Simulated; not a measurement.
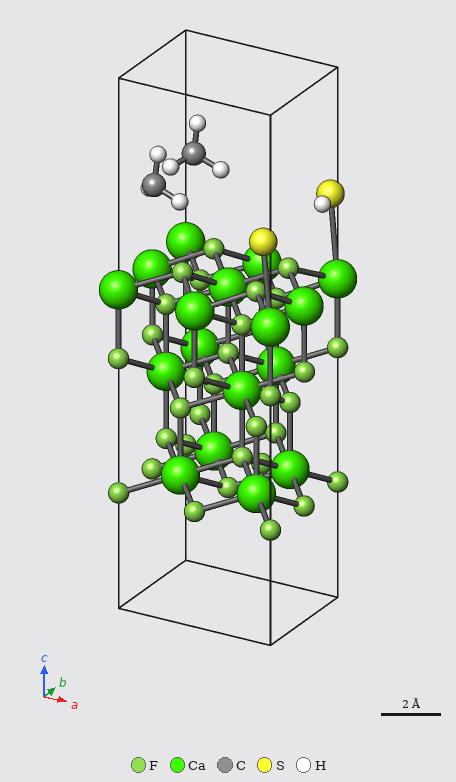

**Figure 1.** The structure (ball-and-stick view of the cell of the calculation, with the vacuum cut short, seen slightly off an axis). An atom can appear more than once, as a periodic image.

## Single-point calculation of Ca12H6C2SF24 (part 1 of 2)

Ca12H6C2SF24 (slab, 45 atoms in the cell), computed with DFT PBE+D3(BJ), scalar-relativistic, plane waves, PAW, no spin polarisation.

The structure derives from an entry of the Crystallography Open Database. It belongs to a series of runs on one base structure; here: the whole at its places in the relaxed adsorbed structure.

## What the program printed
```
Engine: dft, aarch64-unknown-linux-gnu
Pseudopotentials: kind: paw
Pseudopotential: F, paw, valence charge 7, recommended cutoff 420 eV (normal), F.paw
Pseudopotential: Ca, paw, valence charge 10, recommended cutoff 420 eV (normal), Ca.paw
Pseudopotential: C, paw, valence charge 4, recommended cutoff 420 eV (normal), C.paw
Pseudopotential: S, paw, valence charge 6, recommended cutoff 420 eV (normal), S.paw
Pseudopotential: H, paw, valence charge 1, recommended cutoff 420 eV (normal), H.paw
Functional definition: PBE
  parameter kappa = 0.804
  parameter beta = 0.06672455060314922
  exchange = pbe_x(kappa = kappa, mu = beta*pi^2/3)
  correlation = pbe_c(beta = beta)
Crystal: 45 atoms, lattice volume = 1435.713 Å³
Basis set: ecut = 420 eV, 28059 PW (Γ), exchange–correlation on 108×108×384 points (8 copies of the dense FFT grid, shifted against one another)
Bands: 199, of which v1, the nominal top of the filled ones, is band 154 counted from 1 (153 counted from 0)
Symmetry: 1 space group operations
Space group: P1 (ITA 1), of the structure as read, at distance tolerance 1.1e-4 Å
k-points: 5 of 9 (time reversal used)
Non-local potential: F, projectors of the file, l = 0: 2, l = 1: 2, l = 2: 1
Non-local potential: Ca, projectors of the file, l = 0: 3, l = 1: 2, l = 2: 2
Non-local potential: C, projectors of the file, l = 0: 2, l = 1: 2, l = 2: 1
Non-local potential: S, projectors of the file, l = 0: 2, l = 1: 2, l = 2: 2
Non-local potential: H, projectors of the file, l = 0: 2, l = 1: 1
PAW form: soft (Blöchl's): semilocal exchange-correlation on the pseudo side does not see the compensation charge
PAW one-centre angular grid: F, 110 points (default); XC on 64 Gauss nodes
PAW one-centre angular grid: Ca, 110 points (default); XC on 64 Gauss nodes
PAW one-centre angular grid: C, 110 points (default); XC on 64 Gauss nodes
PAW one-centre angular grid: S, 110 points (default); XC on 64 Gauss nodes
PAW one-centre angular grid: H, 110 points (default); XC on 64 Gauss nodes
Initial density: superposition of atomic densities (neutral atoms: chi_scale 0, normalization atom), corrected by the library's trained network
Initial wavefunctions: pseudopotential atomic-orbital guess
Functional: x = pbe(κ = 0.804, μ = 0.2195149727645171), c = pbe(β = 0.06672455060314922)
SCF iter   1: F=—  HF=-42780.904681 eV  |F-HF|=—  |Δ(HF+E_count)|=         —  Δρ=1.09e-3  dr2=2.50e-2  ethr=1.77e-3  p=0.073 e·Å  D=9.22e-3 V/Å  ΔV_dip=-0.26 eV  dr2_dipole=2.74e-4  V_vac-E_F(+/−)=3.40/3.66 eV  ⟨swp⟩=9.0  Hψ=4820  notcnv=0  defer=129
efield: sawtooth ramp at fractional position 0.9807 (placed from the atoms, in the widest stretch of the axis that holds none; the zero of the levels goes with the place), width 0.0400; the density the first Hamiltonian is built on has a dipole p = 0.073 e·Å; the dipole correction subtracts the counter field D = 9.22e-3 V/Å, which shifts the + side's vacuum level by -0.26 eV against the − side's; the planar-averaged density in the ramp window peaks in size at 7.6e-6 e/Å³
preconditioner: auto → Resta (q_TF=auto, 2.111 Å⁻¹)  ε∞=1.9  [insulator: Δε(μ)=4.367 eV  Ē_g=17.258 eV  σ=0.050 eV  W_gap=1.00  n_scr=240 (ndim 8)  ℏωp=16.5 eV  f_vac=0.590  D(μ)=0.00/eV (n_scr^D=0)  ε∞_Penn≈1.9  vacuum switching on, ρ_ref=2.2e-2 e/Å³]
SCF iter   2: F=—  HF=-42780.927573 eV  |F-HF|=—  |Δ(HF+E_count)|=   2.29e-2  Δρ=8.17e-4  dr2=8.14e-3  ethr=8.10e-6  p=0.113 e·Å  D=1.42e-2 V/Å  ΔV_dip=-0.39 eV  dr2_dipole=5.39e-5  V_vac-E_F(+/−)=3.26/3.66 eV  ⟨swp⟩=2.8  Hψ=1935  notcnv=0  defer=196
SCF iter   3: F=—  HF=-42780.930039 eV  |F-HF|=—  |Δ(HF+E_count)|=   2.47e-3  Δρ=4.11e-4  dr2=1.92e-3  ethr=2.64e-6  p=0.132 e·Å  D=1.67e-2 V/Å  ΔV_dip=-0.46 eV  dr2_dipole=8.90e-6  V_vac-E_F(+/−)=3.20/3.66 eV  ⟨swp⟩=2.0  Hψ=1528  notcnv=0  defer=196
SCF iter   4: F=—  HF=-42780.931006 eV  |F-HF|=—  |Δ(HF+E_count)|=   9.67e-4  Δρ=1.13e-4  dr2=1.30e-4  ethr=6.23e-7  p=0.146 e·Å  D=1.84e-2 V/Å  ΔV_dip=-0.51 eV  dr2_dipole=2.72e-10  V_vac-E_F(+/−)=3.15/3.66 eV  ⟨swp⟩=2.0  Hψ=1225  notcnv=0  defer=196
SCF iter   5: F=—  HF=-42780.931075 eV  |F-HF|=—  |Δ(HF+E_count)|=   6.85e-5  Δρ=4.30e-5  dr2=1.74e-5  ethr=4.23e-8  p=0.147 e·Å  D=1.86e-2 V/Å  ΔV_dip=-0.51 eV  dr2_dipole=4.27e-9  V_vac-E_F(+/−)=3.14/3.65 eV  ⟨swp⟩=2.0  Hψ=1520  notcnv=0  defer=196
SCF iter   6: F=—  HF=-42780.931306 eV  |F-HF|=—  |Δ(HF+E_count)|=   2.32e-4  Δρ=1.71e-5  dr2=2.22e-6  ethr=5.65e-9  p=0.147 e·Å  D=1.86e-2 V/Å  ΔV_dip=-0.51 eV  dr2_dipole=7.83e-10  V_vac-E_F(+/−)=3.14/3.65 eV  ⟨swp⟩=2.0  Hψ=1765  notcnv=0  defer=201
SCF iter   7: F=—  HF=-42780.931308 eV  |F-HF|=—  |Δ(HF+E_count)|=   2.10e-6  Δρ=5.75e-6  dr2=2.97e-7  ethr=7.19e-10  p=0.147 e·Å  D=1.86e-2 V/Å  ΔV_dip=-0.51 eV  dr2_dipole=3.92e-12  V_vac-E_F(+/−)=3.14/3.65 eV  ⟨swp⟩=2.0  Hψ=1416  notcnv=0  defer=201
SCF iter   8: F=-42780.931309 eV  HF=-42780.931309 eV  |F-HF|=3.05e-8  |Δ(HF+E_count)|=   2.85e-7  Δρ=1.66e-6  dr2=2.27e-8  ethr=3.25e-11  p=0.147 e·Å  D=1.86e-2 V/Å  ΔV_dip=-0.51 eV  dr2_dipole=6.78e-12  V_vac-E_F(+/−)=3.14/3.65 eV  ⟨swp⟩=24.2  Hψ=7341  notcnv=0
SCF 1 converged in 8 iterations: F = -42780.931309 eV  dr2 = 2.27e-8
  greatest PAW one-centre occupation: 0.995 electrons in one spin orbital (limit 2), on the Ca atom at site 16 (counted from 0), in its partial waves of l = 0
```

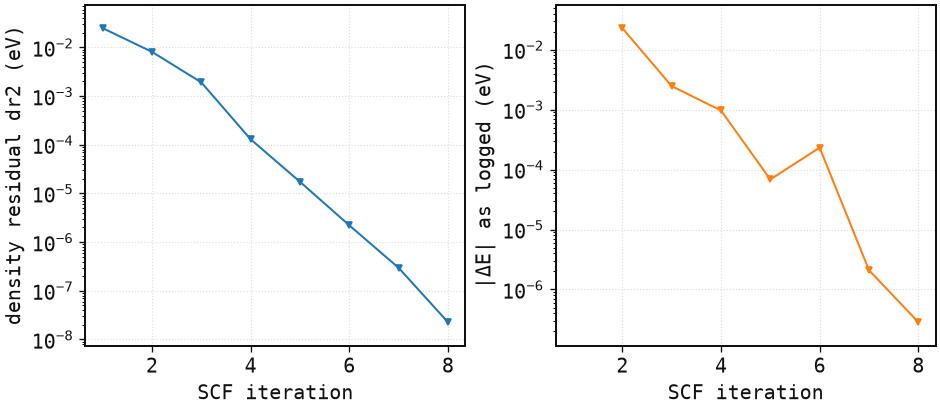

**Figure 2.** Convergence of the self-consistent field: density residual dr2 and size of the energy change against the SCF iteration. The residual falls at every step.

```
SCF converged after 8 iterations
Free energy (F): -42780.931309 eV
Harris-Foulkes:  -42780.931309 eV  (|F-HF|=3.05e-8)
Internal energy: -42780.931309 eV  (E = F + TS)
E sigma→0 (E₀):  -42780.931309 eV
Fermi energy:    0.745733 eV
Dipole field:    D = 0.018566 V/Å  (p = 0.147306 e·Å, saw-weighted, corrected)
Work function:   Φ+ = 3.1360 eV   Φ− = 3.6505 eV
Levels:          The Fermi level and band energies are counted from a zero that moves with the ramp; work functions are not
--- Per-component energies (eV) ---
  E_band       = -4367.121604
  E_kinetic    = 8682.492927
  E_local      = -319193.062489  (includes V_loc(G=0)·N_el)
  E_nonlocal   = 2612.560269
  E_hartree    = 155358.329673
  E_xc         = -3830.659352
  E_vxc        = -4811.985681  (∫ρ·V_xc dr)
  E_paw        = -15915.051853  (= ΣΔE_a)
  E_vpaw       = -2382.374174  (= ΣTr[D̂ρ^β])
  E_aug_tail   = 0.040986  (compensation charges beyond the density's cutoff)
  E_efield     = 0.001367  (sawtooth field / dipole correction)
  E_vefield    = 8.542986  (∫n·V_field dr)
  E_ewald      = 129509.272780
  E_disp       = -4.855616  (pairwise vdW)
  E_smearing   = -0.000000  (= −TS)
  E_closure    = -0.000000  (closes the sum)
  Σ components = -42780.931309   (vs F -42780.931309, Δ=0.00e0)
--- Forces (eV/Å), atoms counted from 1 ---
  atom   1  F      0.00544561    -0.00412236    -0.12612733
  atom   2  F     -0.00086367     0.00677112    -0.12610709
  atom   3  F     -0.00544720    -0.00312580    -0.12630429
  atom   4  F      0.00086112     0.00048226    -0.12685041
  atom   5  Ca    -0.01190029    -0.00677501     0.09203935
  atom   6  Ca     0.00066969     0.00032603     0.13734905
  atom   7  Ca     0.01184637    -0.00754014     0.10064442
  atom   8  Ca    -0.00070478     0.01407203     0.10058889
  atom   9  F     -0.00276802    -0.00143483     0.05058342
  atom  10  F      0.00913084     0.00544341     0.08181586
  atom  11  F      0.00257415    -0.01212737     0.08143945
  atom  12  F     -0.00930592     0.00848552     0.08148723
  atom  13  F      0.00380916    -0.01409718    -0.05142414
  atom  14  F     -0.01277245     0.01236841    -0.05211879
  atom  15  F     -0.00685199    -0.00108595    -0.07183590
  atom  16  F      0.01051501     0.00706496    -0.04613599
  atom  17  Ca    -0.00017894     0.00009209    -0.00082495
  atom  18  Ca    -0.00101850    -0.00066372     0.00020015
  atom  19  Ca     0.00020364     0.00117975     0.00026498
  atom  20  Ca     0.00058143    -0.00032244     0.00027350
  atom  21  F     -0.00083186    -0.00071497    -0.00082287
  atom  22  F     -0.00010077    -0.00080742     0.00087238
  atom  23  F      0.00125589    -0.00127762     0.00005412
  atom  24  F     -0.00010159     0.00139091     0.00028089
  atom  25  F      0.00000652    -0.00110783     0.00067076
  atom  26  F     -0.00205902     0.00047741     0.00003366
  atom  27  F      0.00119284     0.00090813    -0.00051586
  atom  28  F      0.00138120    -0.00059763     0.00093943
  atom  29  Ca     0.00140316     0.00192438    -0.00185149
  atom  30  Ca     0.00360061     0.00207465    -0.00119381
  atom  31  Ca    -0.00085590    -0.00014096    -0.00153825
  atom  32  Ca    -0.00167223    -0.00142380    -0.00335526
  atom  33  F     -0.00032358    -0.00036473     0.00359816
  atom  34  F      0.00346586     0.00241790    -0.00395805
  atom  35  F     -0.00098628    -0.00038850    -0.00021691
  atom  36  F      0.00110721    -0.00377275     0.00203895
  atom  37  C      0.01518693    -0.01126833    -0.01482041
  atom  38  S      0.02372532     0.00799828     0.02213242
  atom  39  C      0.01063407     0.02326446    -0.01698948
  atom  40  H     -0.01194352     0.00553358    -0.00280497
  atom  41  H     -0.00320980     0.02730680     0.00293894
  atom  42  H     -0.02264619    -0.00658827     0.00315125
  atom  43  H     -0.00267669    -0.00951079     0.00145860
  atom  44  H      0.01485996    -0.02141786     0.00387690
  atom  45  H     -0.02422466    -0.01889710     0.00686020
  max |Σ_I F_I| component: 2.03e-4 eV/Å
--- Band table (eV; the first three rows and the last of 5) ---
  k-point 0: bands = ["-39.8942", "-39.8769", "-39.8747", "-39.8609", "-39.8439", "-39.8300", "-39.8199", "-39.7759", "-39.6917", "-39.6745", "-39.6691", "-39.6655", "-23.8457", "-23.8279", "-23.7870", "-23.6550", "-23.6347", "-23.5687", "-23.5645", "-23.5630", "-23.5464", "-23.5397", "-23.5230", "-23.2886", "-23.2657", "-23.1833", "-23.0982", "-22.9505", "-22.7448", "-22.7423", "-22.7408", "-22.7068", "-22.7066", "-22.6740", "-22.6165", "-22.5682", "-20.9310", "-20.9295", "-20.9101", "-20.8711",
      "-20.8672", "-20.8659", "-20.8438", "-20.8271", "-20.8263", "-20.8201", "-20.8177", "-20.8174", "-20.8143", "-20.8060", "-20.7660", "-20.7616", "-20.7370", "-20.7192", "-20.7135", "-20.7113", "-20.6663", "-20.6661", "-20.6449", "-20.6438", "-20.6336", "-20.6159", "-20.2934", "-20.2548", "-20.2465", "-20.2422", "-20.2357", "-20.2182", "-20.2084", "-20.1010", "-20.0942", "-20.0841", "-15.9070", "-13.3627", "-10.7587", "-6.8212", "-6.7649", "-6.4164", "-6.1111", "-6.1073",
      "-6.1022", "-5.9002", "-5.6094", "-5.6091", "-5.5539", "-5.5271", "-5.5204", "-5.5097", "-5.3306", "-5.3249", "-5.2947", "-5.2667", "-5.2619", "-5.2607", "-5.2272", "-5.2264", "-5.2197", "-5.2139", "-5.2086", "-5.1900", "-5.1815", "-5.1796", "-5.1182", "-5.0415", "-5.0404", "-4.9975", "-4.9788", "-4.9742", "-4.8227", "-4.7588", "-4.6895", "-4.6790", "-4.6747", "-4.4318", "-4.4261", "-4.4188", "-4.3638", "-4.3457", "-4.3369", "-4.3097",
      "-4.2921", "-4.2742", "-4.2589", "-4.2473", "-4.2453", "-4.1889", "-4.1721", "-4.1614", "-4.1326", "-4.1043", "-4.0735", "-4.0352", "-4.0344", "-3.9829", "-3.9750", "-3.9163", "-3.8907", "-3.8857", "-3.8812", "-3.8440", "-3.8422", "-3.8336", "-3.8283", "-3.8255", "-3.7766", "-3.7700", "-3.6510", "-3.6433", "-3.6354", "-3.5919", "-3.5743", "-3.5735", "-3.4534", "-1.4436", "2.9213", "3.1334", "3.6976", "4.1042", "4.2502", "4.4082",
      "4.4639", "4.5487", "4.5610", "4.5751", "4.7775", "4.7917", "4.7975", "4.9935", "5.0961", "5.1243", "5.1941", "5.2600", "5.2645", "5.3452", "5.3804", "5.3905", "5.4291", "5.4314", "5.4479", "5.4728", "5.4740", "5.6384", "5.6397", "5.6996", "5.7199", "5.7400", "5.7496", "5.8132", "5.8717", "5.8908", "5.9056", "5.9234", "5.9358", "5.9392", "6.0117", "6.0293", "6.0707", "6.0992", "6.1124"]
  k-point 1: bands = ["-39.8897", "-39.8791", "-39.8760", "-39.8618", "-39.8400", "-39.8329", "-39.8203", "-39.7765", "-39.6868", "-39.6778", "-39.6689", "-39.6673", "-23.7858", "-23.7627", "-23.7244", "-23.6771", "-23.6353", "-23.6146", "-23.5855", "-23.5742", "-23.4714", "-23.4631", "-23.4190", "-23.3500", "-23.2880", "-23.2273", "-23.1663", "-23.0383", "-22.8211", "-22.8192", "-22.7903", "-22.7588", "-22.7064", "-22.6759", "-22.6482", "-22.5968", "-20.9293", "-20.9183", "-20.8764", "-20.8612",
      "-20.8566", "-20.8563", "-20.8298", "-20.8117", "-20.8106", "-20.8045", "-20.7955", "-20.7935", "-20.7744", "-20.7319", "-20.7185", "-20.7033", "-20.7017", "-20.6783", "-20.6552", "-20.6198", "-20.6139", "-20.5989", "-20.5769", "-20.5357", "-20.5338", "-20.5101", "-20.3697", "-20.3473", "-20.3370", "-20.3316", "-20.3184", "-20.3006", "-20.2729", "-20.2028", "-20.1979", "-20.1812", "-15.9051", "-13.3724", "-10.7466", "-6.7690", "-6.7617", "-6.4233", "-5.9487", "-5.9340",
      "-5.9101", "-5.8734", "-5.5843", "-5.5638", "-5.5621", "-5.5395", "-5.5257", "-5.5110", "-5.4824", "-5.4305", "-5.4045", "-5.4029", "-5.3838", "-5.3830", "-5.3118", "-5.2081", "-5.1925", "-5.1906", "-5.1777", "-5.1584", "-5.1316", "-5.0909", "-5.0693", "-4.9889", "-4.9808", "-4.9657", "-4.9224", "-4.9065", "-4.8983", "-4.7660", "-4.7541", "-4.6382", "-4.6360", "-4.6180", "-4.5908", "-4.5608", "-4.4846", "-4.4263", "-4.3449", "-4.3100",
      "-4.3028", "-4.2915", "-4.2828", "-4.2792", "-4.2413", "-4.2235", "-4.2115", "-4.1927", "-4.0558", "-4.0191", "-3.9880", "-3.9613", "-3.9444", "-3.9321", "-3.9163", "-3.9045", "-3.8836", "-3.8808", "-3.8735", "-3.8592", "-3.8463", "-3.8298", "-3.8194", "-3.8081", "-3.7921", "-3.7718", "-3.6918", "-3.6480", "-3.6382", "-3.6282", "-3.6088", "-3.5989", "-3.4442", "-1.4360", "3.1290", "3.5348", "3.8647", "4.0873", "4.4472", "4.4644",
      "4.6419", "4.7004", "4.7146", "4.7342", "4.7737", "4.8144", "4.8534", "4.8860", "4.9252", "4.9858", "5.0840", "5.1034", "5.1297", "5.1600", "5.2698", "5.3417", "5.3809", "5.4104", "5.4209", "5.4854", "5.5131", "5.5264", "5.5577", "5.6049", "5.6454", "5.6649", "5.6956", "5.7735", "5.7869", "5.8052", "5.8319", "5.8416", "5.8920", "5.9724", "6.0171", "6.0304", "6.0456", "6.0678", "6.0765"]
```

Timing: the PBE+D3(BJ) single point behind this (45 atoms in its input) took 66 s of wall time on 4 threads of Arm Neoverse V2, with a peak memory of 5.2 GiB. The command was `dft run input.yaml --threads 4 --pin off --max-ram 10240MiB --backend cpu --events-out ev --progress --plain --runs-dir out`. The host was shared with other jobs. The program was a development build.
